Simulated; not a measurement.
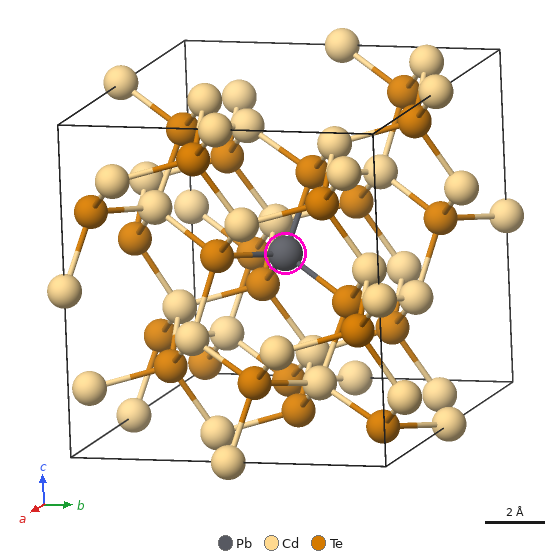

The figure gives a ball-and-stick picture of the atoms, viewed slightly off an axis. The wireframe shows the supercell. The host is CdTe, in a cell of 48 sites, and the cell carries a charge of +2. A ring marks the defect's site.

> Identify the point defect.

Lead on a cadmium site (a substitutional impurity). It is bonded to four Te in a tetrahedral arrangement at about 2.9 Å.

The atoms were relaxed in the host's cell with the program, DFT PBE, scalar-relativistic, plane waves, PAW.

The PBE relaxation behind this (48 atoms in its input) took 4.4 min on 4 threads of Intel Xeon 6975P-C (Granite Rapids), with a peak memory of 7.1 GiB. The machine was shared with other jobs. The program was a development build.
